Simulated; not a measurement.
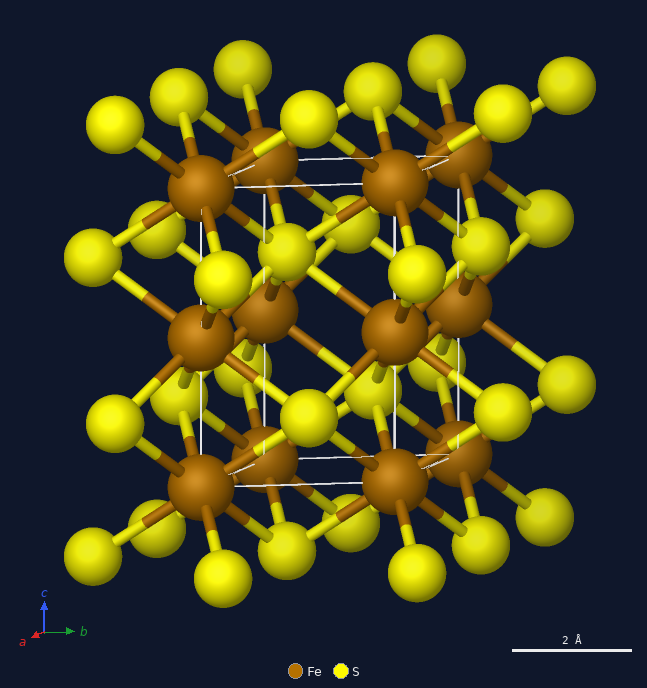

Drawn in the ball-and-stick manner and seen slightly off an axis. Lines trace the edges of the simulation cell. The bonded neighbours beyond the faces are included.

```xyz
4
Lattice="3.3301 0.0000 0.0000 -1.6651 2.8840 0.0000 0.0000 0.0000 5.0909" Properties=species:S:1:pos:R:3 pbc="T T T"
Fe    0.0000    0.0000    0.0000
Fe    0.0000    0.0000    2.5454
S     0.0000    1.9226    1.2727
S     1.6651    0.9613    3.8181
```

Results below were computed with an electronic-structure code, DFT PBE, scalar-relativistic, plane waves, PAW; the settings were a basis cut at 420 eV, a 15×15×8 k-point mesh, Gaussian smearing of 0.1 eV, no spin polarisation (a spin-restricted run, not always the ground state).

List the Bader charges.

Fe +0.69 e; S -0.69 e.

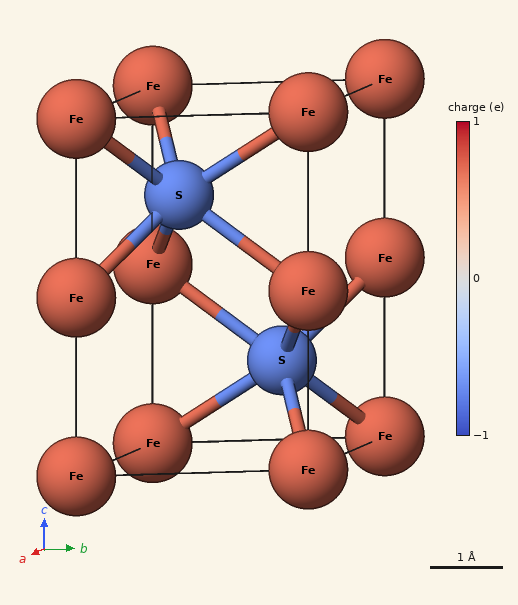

The atoms coloured by those charges.

It derives from a structure as deposited in the Crystallography Open Database. Earlier steps of the study may have refined or changed the cell and positions. A calculation with the program used it as input.

The PBE single point behind this (4 atoms in its input) took 53 s of wall time on one thread of Arm Neoverse V2. The command was `dft run input.yaml --threads 1 --pin off --max-ram 2560MiB --backend cpu --events-out ev --progress --plain --runs-dir out`. The host was shared, so the time is rough. The program was a development build.
